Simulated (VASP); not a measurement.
## Geometry relaxation of Zr

The run: geometry relaxation of Zr (P6₃/mmc, 2 atoms in the cell). Method and program: Kohn-Sham DFT of a periodic cell, LDA, VASP PAW LDA potentials, recommended, no spin polarisation (VASP 6.6.1).

The structure derives from an entry of the Crystallography Open Database. It belongs to a series of runs on one base structure; here: volume scaled by 1.25.

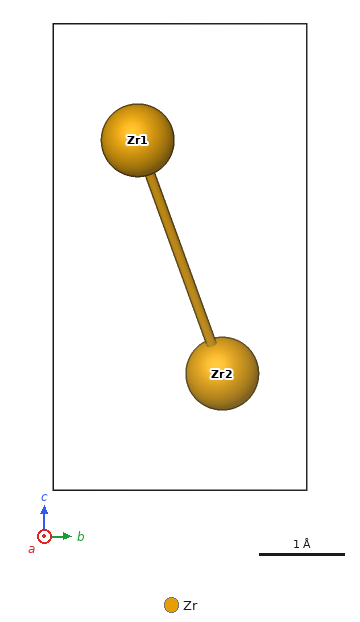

**Figure 1.** The input geometry (ball-and-stick view of the cell of the calculation, along the a axis; atoms are numbered from 1 in the order of the input). Near neighbours in the crystal (not all of them lie inside the picture): Zr has 12 Zr at 3.42 to 3.48 Å.

Results in brief:

```json
{"quantity": "outcome", "value": "converged"}
{"quantity": "space group (tolerance 0.01 Å)", "value": "P6₃/mmc (194)"}
{"quantity": "electrons treated", "value": "24"}
{"quantity": "free energy", "value": "−17.5606 eV"}
{"quantity": "Fermi energy", "value": "6.552 eV"}
{"quantity": "gap on the k-point mesh", "value": "none (metallic)"}
{"quantity": "pressure", "value": "−18.36 GPa"}
{"quantity": "final volume", "value": "58.20 Å³"}
{"quantity": "largest force (length of the vector)", "value": "under 0.001 eV/Å"}
{"quantity": "hardware", "value": "1 thread of Intel Xeon (Granite Rapids), 64 GiB of memory available, shared host"}
{"quantity": "wall time", "value": "12 s"}
{"quantity": "peak memory", "value": "0.16 GiB"}
```

Notes:

The cell is under a tension of 18.4 GPa at this level, so it is not at its volume of zero pressure.

INCAR:
```
SYSTEM = Zr
  PREC = Accurate
  ENCUT = 520
  EDIFF = 1E-6
  ISMEAR = 1
  SIGMA = 0.1
  LREAL = .False.
  LASPH = .True.
  NELM = 80
  ALGO = Normal
  ISIF = 2
  LWAVE = .False.
  LCHARG = .False.
  GGA = CA
  IBRION = 2
  NSW = 60
  EDIFFG = -0.005
```

KPOINTS:
```
Automatic mesh
0
Gamma
  9 9 5
  0 0 0
```

POSCAR:
```
Zr
1.0
    3.4815664591      0.0000000000      0.0000000000
   -1.7407832295      3.0151249985      0.0000000000
    0.0000000000      0.0000000000      5.5444376748
Zr
2
Cartesian
    1.7407832297      1.0050416661      4.1583282561
   -0.0000000001      2.0100833324      1.3861094187
```

Launch command:
```bash
cat potpaw_LDA.64/Zr_sv/POTCAR > POTCAR
mpirun -np 1 vasp_std > vasp.out
```

OSZICAR:
```
N       E                     dE             d eps       ncg     rms          rms(c)
DAV:   1     0.217119697394E+03    0.21712E+03   -0.13255E+04  1152   0.145E+03
DAV:   2    -0.359683482033E+01   -0.22072E+03   -0.21891E+03  1480   0.403E+02
DAV:   3    -0.183428912613E+02   -0.14746E+02   -0.14621E+02  2184   0.779E+01
DAV:   4    -0.186927954871E+02   -0.34990E+00   -0.34984E+00  1296   0.130E+01
DAV:   5    -0.187029389477E+02   -0.10143E-01   -0.10143E-01  1920   0.158E+00    0.978E+00
DAV:   6    -0.177474696534E+02    0.95547E+00   -0.16223E+00  1216   0.947E+00    0.323E+00
DAV:   7    -0.175642144653E+02    0.18326E+00   -0.80187E-01  1824   0.554E+00    0.117E+00
DAV:   8    -0.175609486916E+02    0.32658E-02   -0.26918E-02  1856   0.149E+00    0.298E-01
DAV:   9    -0.175605750594E+02    0.37363E-03   -0.40050E-03  1376   0.489E-01    0.270E-02
DAV:  10    -0.175605717182E+02    0.33412E-05   -0.10992E-04  1680   0.569E-02    0.174E-02
DAV:  11    -0.175605761193E+02   -0.44011E-05   -0.85807E-06  1472   0.320E-02    0.255E-03
DAV:  12    -0.175605760648E+02    0.54476E-07   -0.48632E-07  1048   0.609E-03
   1 F= -.17560576E+02 E0= -.17560787E+02  d E =-.175606E+02
```

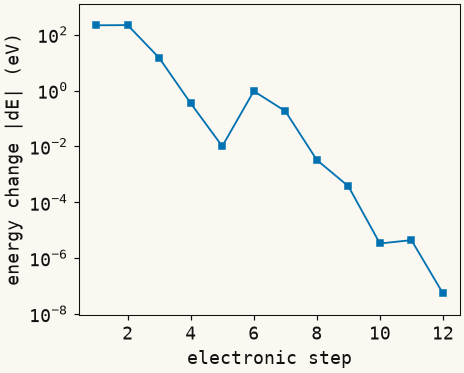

**Figure 2.** Convergence of the self-consistent field: energy change |dE| against the electronic step. It takes 12 electronic steps. The density is held fixed in the first few steps, and dE rises again when its update begins.

Parts of OUTCAR:
```
SYSTEM = Zr
   PREC = Accurate
   ENCUT = 520
   EDIFF = 1E-6
   ISMEAR = 1
   LREAL = .False.
   LASPH = .True.
   NELM = 80
   ISIF = 2
   GGA = CA
   IBRION = 2
   NSW = 60
   EDIFFG = -0.005

 ion  position               nearest neighbor table
   1  0.667  0.333  0.750-   2 3.42   2 3.42   2 3.42   2 3.42   2 3.42   2 3.42
   2  0.333  0.667  0.250-   1 3.42   1 3.42   1 3.42   1 3.42   1 3.42   1 3.42

  LATTYP: Found a hexagonal cell.
 ALAT       =     3.4815664591
 C/A-ratio  =     1.5925123762

  Lattice vectors:

 A1 = (   3.4815664591,   0.0000000000,   0.0000000000)
 A2 = (  -1.7407832295,   3.0151249985,   0.0000000000)
 A3 = (   0.0000000000,   0.0000000000,   5.5444376748)

Analysis of symmetry for initial positions (statically):
=====================================================================
 Subroutine PRICEL returns:
 Original cell was already a primitive cell.

 Routine SETGRP: Setting up the symmetry group for a
 hexagonal supercell.

 Subroutine GETGRP returns: Found 24 space group operations
 (whereof 12 operations were pure point group operations)
 out of a pool of 24 trial point group operations.

The static configuration has the point symmetry D_3d.
 The point group associated with its full space group is D_6h.

Analysis of symmetry for dynamics (positions and initial velocities):
=====================================================================
 Subroutine PRICEL returns:
 Original cell was already a primitive cell.

 Routine SETGRP: Setting up the symmetry group for a
 hexagonal supercell.

 Subroutine GETGRP returns: Found 24 space group operations
 (whereof 12 operations were pure point group operations)
 out of a pool of 24 trial point group operations.

The dynamic configuration has the point symmetry D_3d.
 The point group associated with its full space group is D_6h.

 Subroutine INISYM returns: Found 24 space group operations
 (whereof 12 operations are pure point group operations),
 and found     1 'primitive' translations

----------------------------------------------------------------------------------------

                                     Primitive cell

  volume of cell :      58.2019

  direct lattice vectors                    reciprocal lattice vectors
     3.481566459  0.000000000  0.000000000     0.287227032  0.165830604  0.000000000
    -1.740783230  3.015124999  0.000000000     0.000000000  0.331661208  0.000000000
     0.000000000  0.000000000  5.544437675     0.000000000  0.000000000  0.180360942

  length of vectors
     3.481566459  3.481566459  5.544437675     0.331661208  0.331661208  0.180360942

  position of ions in fractional coordinates (direct lattice)
     0.666666667  0.333333333  0.750000000
     0.333333333  0.666666667  0.250000000

  ion indices of the primitive-cell ions
   primitive index   ion index
                 1           1
                 2           2

----------------------------------------------------------------------------------------

 KPOINTS: Automatic mesh

Automatic generation of k-mesh.
 Grid dimensions read from file:
 generate k-points for:    9    9    5

 Generating k-lattice:

  Cartesian coordinates                     Fractional coordinates (reciprocal lattice)
     0.031914115  0.018425623  0.000000000     0.111111111  0.000000000  0.000000000
     0.000000000  0.036851245  0.000000000     0.000000000  0.111111111  0.000000000
     0.000000000  0.000000000  0.036072188     0.000000000  0.000000000  0.200000000

  Length of vectors
     0.036851245  0.036851245  0.036072188

  Shift w.r.t. Gamma in fractional coordinates (k-lattice)
     0.000000000  0.000000000  0.000000000

 Subroutine IBZKPT returns following result:
 ===========================================

 Found     36 irreducible k-points:

 Following reciprocal coordinates:
            Coordinates               Weight
  0.000000  0.000000  0.000000      1.000000
  0.111111 -0.000000  0.000000      6.000000
  0.222222 -0.000000  0.000000      6.000000
  0.333333 -0.000000  0.000000      6.000000
  0.444444 -0.000000  0.000000      6.000000
  0.111111  0.111111  0.000000      6.000000
  0.222222  0.111111  0.000000     12.000000
  0.333333  0.111111  0.000000     12.000000
  0.444444  0.111111  0.000000      6.000000
  0.222222  0.222222  0.000000      6.000000
  0.333333  0.222222  0.000000     12.000000
  0.333333  0.333333  0.000000      2.000000
  0.000000  0.000000  0.200000      2.000000
  0.111111 -0.000000  0.200000     12.000000
  0.222222 -0.000000  0.200000     12.000000
  0.333333 -0.000000  0.200000     12.000000
  0.444444 -0.000000  0.200000     12.000000
  0.111111  0.111111  0.200000     12.000000
  0.222222  0.111111  0.200000     24.000000
  0.333333  0.111111  0.200000     24.000000
  0.444444  0.111111  0.200000     12.000000
  0.222222  0.222222  0.200000     12.000000
  0.333333  0.222222  0.200000     24.000000
  0.333333  0.333333  0.200000      4.000000
 [... further k-points ...]
   k-points           NKPTS =     36   k-points in BZ     NKDIM =     36   number of bands    NBANDS=     16
   number of dos      NEDOS =    301   number of ions     NIONS =      2
   total plane-waves  NPLWV =  32928
   dimension x,y,z NGX =    28 NGY =   28 NGZ =   42
   dimension x,y,z NGXF=    56 NGYF=   56 NGZF=   84
   ions per type =               2
   NGX,Y,Z   is equivalent  to a cutoff of  13.37, 13.37, 12.59 a.u.
   NGXF,Y,Z  is equivalent  to a cutoff of  26.74, 26.74, 25.19 a.u.
 SYSTEM =  Zr
   PREC   = accura    normal or accurate (medium, high low for compatibility)
   ISTART =      0    job   : 0-new  1-cont  2-samecut
   ICHARG =      2    charge: 1-file 2-atom 10-const
   ISPIN  =      1    spin polarized calculation?
   LNONCOLLINEAR =      F non collinear calculations
   LSORBIT =      F    spin-orbit coupling
   LASPH  =      T    aspherical Exc in radial PAW
   ENCUT  =  520.0 eV  38.22 Ry    6.18 a.u.   6.47  6.47 10.31*2*pi/ulx,y,z
   NELM   =     80;   NELMIN=  2; NELMDL= -5     # of ELM steps
   EDIFF  = 0.1E-05   stopping-criterion for ELM
   LREAL  =      F    real-space projection
   EDIFFG = -.5E-02   stopping-criterion for IOM
   NSW    =     60    number of steps for IOM
   IBRION =      2    ionic relax: 0-MD 1-quasi-New 2-CG
   NFREE  =      1    steps in history (QN), initial steepest desc. (CG)
   ISIF   =      2    stress and relaxation
   ISYM   =      2    0-nonsym 1-usesym 2-fastsym
   POTIM  = 0.5000    time-step for ionic-motion
   TEBEG  =    0.0;   TEEND  =   0.0 temperature during run
   PSTRESS=    0.0 pullay stress
   NELECT =      24.0000    total number of electrons
   NUPDOWN=      -1.0000    fix difference up-down
   EMIN   =  10.00;   EMAX   =-10.00  energy-range for DOS
   EFERMI =   0.00;   METHOD = LEGACY
   ISMEAR =     1;   SIGMA  =   0.10  broadening in eV -4-tet -1-fermi 0-gaus
   EFERMI_NEDOS =   21; number of points for ismear=-14 and -15
   IALGO  =     38    algorithm
   IMIX   =      4    mixing-type and parameters
     AMIX     =   0.40;   BMIX     =  1.00
     AMIX_MAG =   1.60;   BMIX_MAG =  1.00
  volume/ion in A,a.u.               =      29.10       196.38
  Fermi-wavevector in a.u.,A,eV,Ry     =   1.218520  2.302669 20.201815  1.484792
  Thomas-Fermi vector in A             =   2.353804
   LORBIT       =      0    0 simple, 1 ext, 2 COOP (PROOUT), +10 PAW based schemes
   GGA     = CA    functional components
   LHFCALC =     F    Hartree Fock is set to
   AEXX    =    0.0000 exact exchange contribution
   IVDW    =     0    specifies the selected vdW correction
   LEPSILON=     F    determine dielectric tensor
   LRPA    =     F    only Hartree local field effects (RPA)
 conjugate gradient relaxation of ions
 non-spin polarized calculation
 Methfessel and Paxton  Order N= 1 SIGMA  =   0.10
  energy-cutoff  :      520.00
  volume of cell :       58.20
 maximum number of plane-waves:      1593
 NGX is ok and might be reduce to    28
   NGX = 13   NGY = 13   NGZ = 21

 number of electron      24.0000001 magnetization

 Free energy of the ion-electron system (eV)
  ---------------------------------------------------
  ext. energy  EPLUGINS =         0.00000000
  ---------------------------------------------------
  free energy    TOTEN  =       -17.56057606 eV

  energy without entropy =      -17.56121006  energy(sigma->0) =      -17.56078740

 E-fermi :   6.5522     XC(G=0): -10.3194     alpha+bet :-12.6243

 val. band max:        6.4877710143   @ k =   0.0000   0.0000   0.4000
 cond. band min:       6.5849828026   @ k =   0.2222   0.2222   0.4000
 fundamental gap:      0.0972117883
 Fermi energy:         6.5521578095

 k-point     1 :       0.0000    0.0000    0.0000
  band No.  band energies     occupation
      1     -42.5349      2.00000
      2     -42.4745      2.00000
      3     -20.9026      2.00000
      4     -20.4635      2.00000
      5     -20.4635      2.00000
      6     -20.4164      2.00000
      7     -20.3915      2.00000
      8     -20.3915      2.00000
      9       1.3630      2.00000
     10       4.0228      2.00000
     11       7.1494     -0.00000
     12       7.2602     -0.00000
     13       7.2602     -0.00000
     14       7.3545     -0.00000
     15       7.7581     -0.00000
     16       7.7581     -0.00000

 k-point     2 :       0.1111   -0.0000    0.0000
  band No.  band energies     occupation
      1     -42.5295      2.00000
      2     -42.4723      2.00000
      3     -20.8846      2.00000
      4     -20.5013      2.00000
      5     -20.4761      2.00000
      6     -20.4308      2.00000
      7     -20.4246      2.00000
      8     -20.3971      2.00000
      9       1.6334      2.00000
     10       4.2690      2.00000
     11       6.7310     -0.02973
     12       6.7866     -0.00451
     13       7.5009     -0.00000
     14       7.5293     -0.00000
     15       7.7439     -0.00000
     16       7.9413     -0.00000

 k-point     3 :       0.2222   -0.0000    0.0000
  band No.  band energies     occupation
      1     -42.5154      2.00000
      2     -42.4674      2.00000
      3     -20.8352      2.00000
      4     -20.5973      2.00000
      5     -20.5277      2.00000
      6     -20.5066      2.00000
      7     -20.4491      2.00000
      8     -20.4124      2.00000
      9       2.3781      2.00000
     10       4.8152      2.00000
     11       5.9659      2.00000
     12       6.2398      2.00009
     13       7.1359     -0.00000
     14       7.5757     -0.00000
     15       7.5830     -0.00000
     16       8.1903     -0.00000

 k-point     4 :       0.3333   -0.0000    0.0000
  band No.  band energies     occupation
      1     -42.4979      2.00000
      2     -42.4632      2.00000
      3     -20.7674      2.00000
      4     -20.7071      2.00000
      5     -20.6333      2.00000
      6     -20.5399      2.00000
      7     -20.4885      2.00000
      8     -20.4310      2.00000
      9       3.3706      2.00000
     10       4.9426      2.00000
     11       5.3328      2.00000
     12       6.0515      2.00000
     13       7.1711     -0.00000
     14       7.2196     -0.00000
     15       7.2702     -0.00000
     16       9.1767      0.00000

 k-point     5 :       0.4444   -0.0000    0.0000
  band No.  band energies     occupation
      1     -42.4845      2.00000
      2     -42.4623      2.00000
      3     -20.7788      2.00000
      4     -20.7071      2.00000
      5     -20.7001      2.00000
      6     -20.5609      2.00000
      7     -20.5303      2.00000
      8     -20.4436      2.00000
      9       4.1626      2.00000
     10       4.6940      2.00000
     11       4.9896      2.00000
     12       6.0428      2.00000
     13       7.0194     -0.00000
     14       7.0918     -0.00000
     15       7.5516     -0.00000
     16      10.0646      0.00000

 [... the levels of 18 k-points are left out ...]

 k-point    24 :       0.3333    0.3333    0.2000
  band No.  band energies     occupation
      1     -42.4684      2.00000
      2     -42.4684      2.00000
      3     -20.7191      2.00000
      4     -20.7191      2.00000
      5     -20.7136      2.00000
      6     -20.5904      2.00000
      7     -20.5456      2.00000
      8     -20.5456      2.00000
      9       5.1809      2.00000
     10       5.3212      2.00000
     11       5.3212      2.00000
     12       5.5737      2.00000
     13       6.5854      0.47067
     14       6.5854      0.47067
     15       7.8740     -0.00000
     16       9.3987      0.00000

 [... further k-points ...]

------------------------ aborting loop because EDIFF is reached ----------------------------------------

  FORCE on cell =-STRESS in cart. coord.  units (eV):
  Direction    XX          YY          ZZ          XY          YZ          ZX
  --------------------------------------------------------------------------------------
  -------------------------------------------------------------------------------------
  Total       -6.6002151     -6.6002151     -6.8129041     -0.0000000     -0.0000000      0.0000000
  in kB     -181.6900541   -181.6900541   -187.5449343     -0.0000000     -0.0000000      0.0000000
  external PRESSURE =    -183.6416809 kB  Pullay stress =       0.0000000 kB

 VOLUME and BASIS-vectors are now :
 -----------------------------------------------------------------------------
  energy-cutoff  :      520.00
  volume of cell :       58.20
      direct lattice vectors                 reciprocal lattice vectors
     3.481566459  0.000000000  0.000000000     0.287227032  0.165830604  0.000000000
    -1.740783230  3.015124999  0.000000000     0.000000000  0.331661208  0.000000000
     0.000000000  0.000000000  5.544437675     0.000000000  0.000000000  0.180360942

 POSITION                                       TOTAL-FORCE (eV/Angst)
 -----------------------------------------------------------------------------------
      1.74078      1.00504      4.15833         0.000000     -0.000000      0.000000
     -0.00000      2.01008      1.38611        -0.000000      0.000000      0.000000
 -----------------------------------------------------------------------------------
    total drift:                               -0.000000      0.000000     -0.000000

  FREE ENERGIE OF THE ION-ELECTRON SYSTEM (eV)
  ---------------------------------------------------
  free  energy   TOTEN  =       -17.5605760648 eV

  energy  without entropy=      -17.5612100602  energy(sigma->0) =      -17.56078740

 reached required accuracy - stopping structural energy minimisation
```

CONTCAR:
```
Zr
   1.00000000000000
     3.4815664591000002    0.0000000000000000    0.0000000000000000
    -1.7407832295000001    3.0151249985000002    0.0000000000000000
     0.0000000000000000    0.0000000000000000    5.5444376748000002
  Zr
     2
Direct
     0.6666666666939065    0.3333333333112236    0.7500000000000000
     0.3333333333060935    0.6666666666887764    0.2500000000000000

  0.00000000E+00  0.00000000E+00  0.00000000E+00
  0.00000000E+00  0.00000000E+00  0.00000000E+00
```
